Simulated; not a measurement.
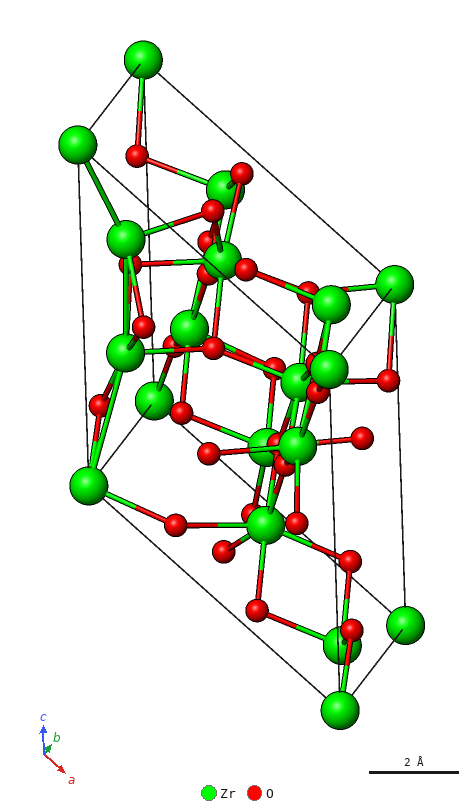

The crystal in a ball-and-stick representation, seen slightly off an axis. The lines enclose the simulation cell; boundary atoms appear with their images.

The material is Zr11O20. No symmetry beyond translations is left (P1). The cell comprises 1 formula unit: 11 Zr, 20 O.

Starting structure: a structure listed in the Materials Project, repeated into a supercell with a point defect put in. The atoms were relaxed in a fixed cell with the program, DFT PBE, scalar-relativistic, plane waves, PAW.

Cost: the PBE relaxation behind this (31 atoms in its input) took 2.5 min on 4 threads of Arm Neoverse V2, with a peak memory of 1.5 GiB. The host was shared with other jobs. The program was a development build.
